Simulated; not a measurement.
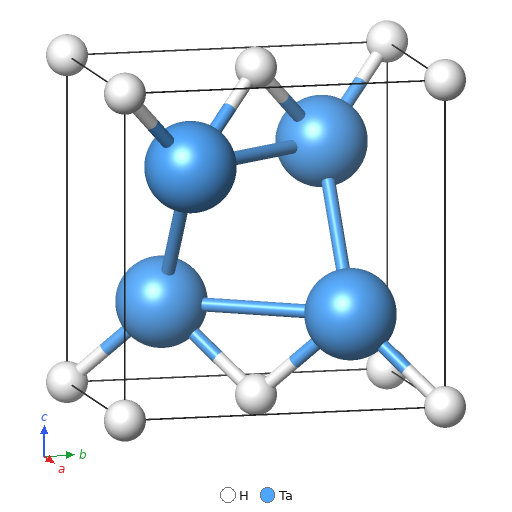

System: Ta₂H, space group C222 (No. 21). The picture shows the conventional cell.

Input file:
```
crystal:
  lattice:
    - [1.689086862, -2.3672035445, 0.0]
    - [1.689086862, 2.3672035445, 0.0]
    - [0.0, 0.0, 4.7546042987]
  atoms:
    - { symbol: H, position: [0.0, 0.0, 0.0] }
    - { symbol: Ta, position: [0.0, 0.5, 0.2645968382] }
    - { symbol: Ta, position: [0.5, 0.0, 0.7354031618] }
basis:
  ecutwfc: 420
  ecutrho_ratio: 4
kpoints:
  mp_grid: { grid: [12, 12, 8] }
hamiltonian:
  xc: pbesol
scf:
  occupations: { method: methfessel_paxton, width: 0.2 }
output: {}
phonons:
  supercell: [2, 2, 2]
  qpath:
    path:
      - [[0.0, 0.0, 0.0], [-0.5, 0.5, 0.0], [-0.37728369, 0.62271631, 0.0]]
      - [[0.37728369, 0.37728369, 0.0], [0.0, 0.0, 0.0], [0.0, 0.0, 0.5], [0.37728369, 0.37728369, 0.5]]
      - [[-0.37728369, 0.62271631, 0.5], [-0.5, 0.5, 0.5], [-0.5, 0.5, 0.0]]
      - [[0.0, 0.0, 0.0], [0.0, 0.5, 0.0], [0.0, 0.5, 0.5], [0.0, 0.0, 0.5], [-0.5, 0.5, 0.5]]
    npoints: 6
  electrical_resistivity: { mesh: [24, 24, 16], temperatures: [50, 100, 200, 300, 500] }
  superconductivity: { mesh: [24, 24, 16], eliashberg_equations: false }
```

Launched with:
```bash
dft run input.yaml --threads 8 --pin off --max-ram 15360MiB --backend cpu --events-out ev --progress --plain --runs-dir out
```

Calculation: plane-wave density functional theory, PAW datasets, Methfessel-Paxton smearing 0.2 eV: resistivity and Hall coefficient from the Boltzmann equation with scattering by harmonic phonons alone, displaced supercell. Level: PBEsol, no spin polarisation.

- PAW set: soft_2
- wave cutoff: 420 eV
- k mesh: 12×12×8
- supercell: (2, 2, 2)
- fine mesh: 24×24×16

What does the calculation give for the resistivity xx and resistivity zz against temperature? The temperature takes the values 50, 100, 200, 300, 500 K.

The resistivity xx rises from 0.4 μΩ·cm at temperature 50 K to 16.4 μΩ·cm at 500 K. The resistivity zz rises from 0.5 μΩ·cm at temperature 50 K to 19.8 μΩ·cm at 500 K. The transport lambda xx is 0.365. The transport lambda zz is 0.352.

```json
{"temperature (K)": "50", "resistivity xx (μΩ·cm)": "0.4", "resistivity zz (μΩ·cm)": "0.5"}
{"temperature (K)": "100", "resistivity xx (μΩ·cm)": "2.2", "resistivity zz (μΩ·cm)": "2.7"}
{"temperature (K)": "200", "resistivity xx (μΩ·cm)": "6.0", "resistivity zz (μΩ·cm)": "7.2"}
{"temperature (K)": "300", "resistivity xx (μΩ·cm)": "9.4", "resistivity zz (μΩ·cm)": "11.4"}
{"temperature (K)": "500", "resistivity xx (μΩ·cm)": "16.4", "resistivity zz (μΩ·cm)": "19.8"}
```

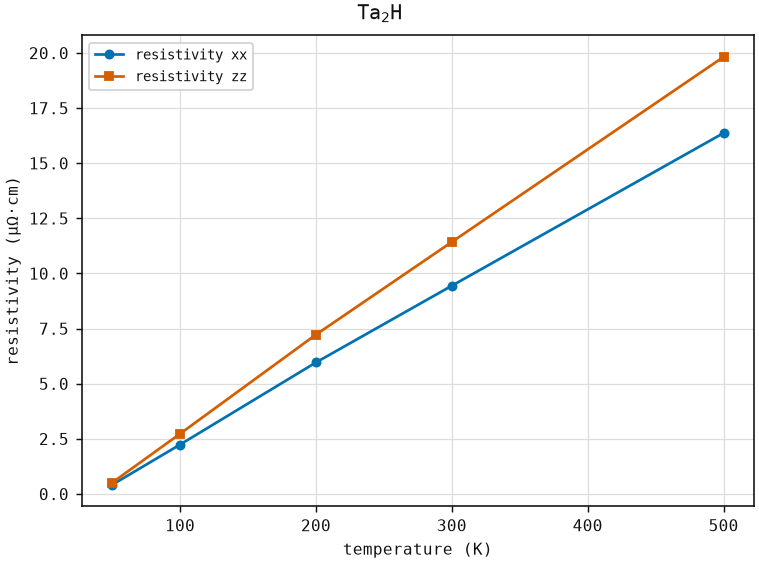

Note: no spin-orbit coupling, which matters for these elements; not converged in the fine mesh; small supercell, couplings not converged in it.

Cost: the PBEsol phonon run behind this took 5.2 min of wall time on 8 threads of Arm Neoverse V1, with a peak memory of 4.2 GiB. The host was shared, and the program was a development build.
